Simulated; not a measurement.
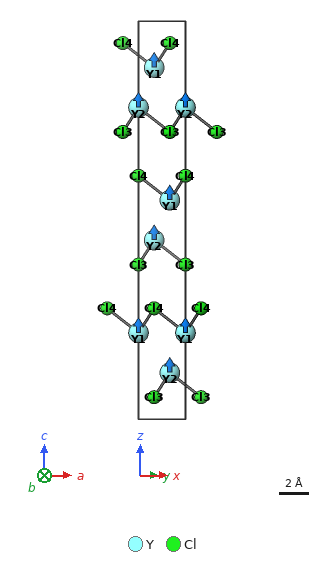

Energy scan for crystalline YCl (R-3m), in which the whole Y sublattice is shifted rigidly, along Cartesian [0 0 1], all else fixed. The picture shows the reference cell. The blue arrows give the direction of positive displacement. A ball-and-stick model of the conventional cell (3 times the calculation's cell), seen along the b axis. Lengths and directions refer to the drawn axes.

Theory: DFT r2SCAN, scalar-relativistic, plane waves, PAW. Settings: plane-wave cutoff 500 eV; k-point mesh 12 × 12 × 12; occupations gaussian; smearing width 0.15 eV; no spin polarisation. Energies (free energies at the smearing named) are counted from the cell as listed in its source, which wasn't relaxed.

```
CELL_PARAMETERS angstrom
1.87615 1.08320 9.17500
-1.87615 1.08320 9.17500
0.00000 -2.16639 9.17500
ATOMIC_POSITIONS crystal
Y 0.21683 0.21683 0.21683
Y 0.78317 0.78317 0.78317
Cl 0.38830 0.38830 0.38830
Cl 0.61170 0.61170 0.61170
```

Give the energy at each point (the displacement: −0.5000, −0.3750, −0.2500, −0.1250, 0.0000, 0.1250, 0.1875, 0.2500, 0.3125, 0.3750, 0.4375, 0.5000 Å).

Answer.
```tsv
displacement (Å)	energy change (meV/cell)
−0.5000	1212
−0.3750	712
−0.2500	329
−0.1250	85
0.0000	0
0.1250	85
0.1875	188
0.2500	329
0.3125	505
0.3750	712
0.4375	948
0.5000	1212
```

Points that are alike by symmetry were computed once.

The lowest computed point lies at the displacement 0.00 Å (0 meV/cell). The end points stand at 1212 meV/cell (−0.50 Å) and 1212 meV/cell (0.50 Å). The curvature at zero is about 11 eV/Å² per cell. The well is symmetric. At the highest point the shortest interatomic distance is 2.47 Å, against 2.75 Å in the reference. The distortion takes the space group from R-3m to R3m.

The computed profile (hollow markers are points alike by symmetry):

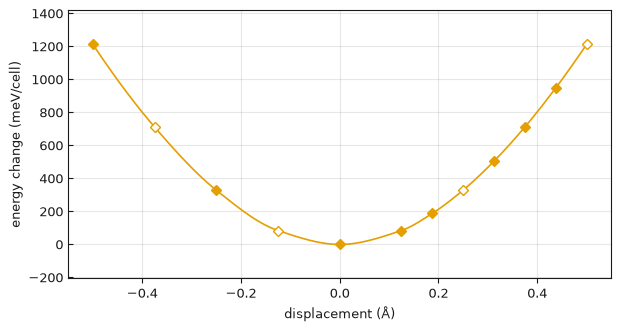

Run times: 8 of the runs behind this (r2SCAN single point; inputs of 4 atoms) took 67 s to 2.8 min of wall time each (median 1.7 min), on one thread of Arm Neoverse V1 or Arm Neoverse V2. Launch command: `dft run input.yaml --threads 1 --pin off --max-ram 2560MiB --backend cpu --events-out ev --progress --plain --runs-dir out`. The hosts were shared, and the program was a development build.
